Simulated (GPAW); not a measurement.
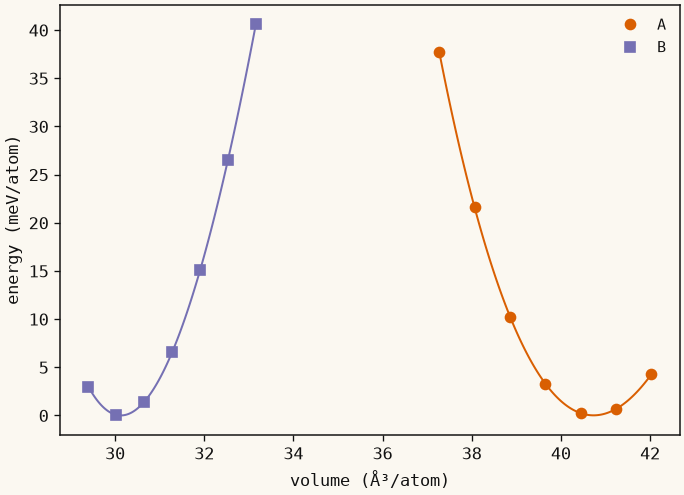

The figure compares two calculations of the energy against volume, each curve from its own zero. The first is for BaTe, space group Fm-3m (No. 225).

The cell holds 2 atoms.

How it was computed, with GPAW 26.7.0: PAW DFT in plane waves, on a grid or in atomic orbitals, no spin polarisation; energies at scaled volumes of the given cell, shape and fractions fixed, counted from the fit's minimum, third-order Birch-Murnaghan fit. Level: LDA.

| setting | value |
| --- | --- |
| k mesh | 6×6×6 |
| occupations | Fermi–Dirac |
| smearing width | 0.05 eV |
| potentials | PAW data sets made by gpaw setup for the functional |
| wave cutoff | 600 eV |
| program settings | basis pw |

In the second, Ba is replaced by Sn on all its sites, which gives SnTe in the same structure.

Which of A and B is the second calculation, and what did the change do?

Answer. B. The equilibrium volume falls from 40.73 to 30.13 Å³/atom (−26 %) and the bulk modulus rises from 35.0 to 51.6 GPa (+47 %).

V0 and the bulk modulus come from third-order Birch–Murnaghan fits.

Timing: of two timed runs behind this (LDA equation of state; inputs of 2 atoms), the shorter took 88 s of wall time and the longer 2.4 min, on one thread of Arm Neoverse N1 or Arm Neoverse V1. The hosts were shared, so the times are rough.
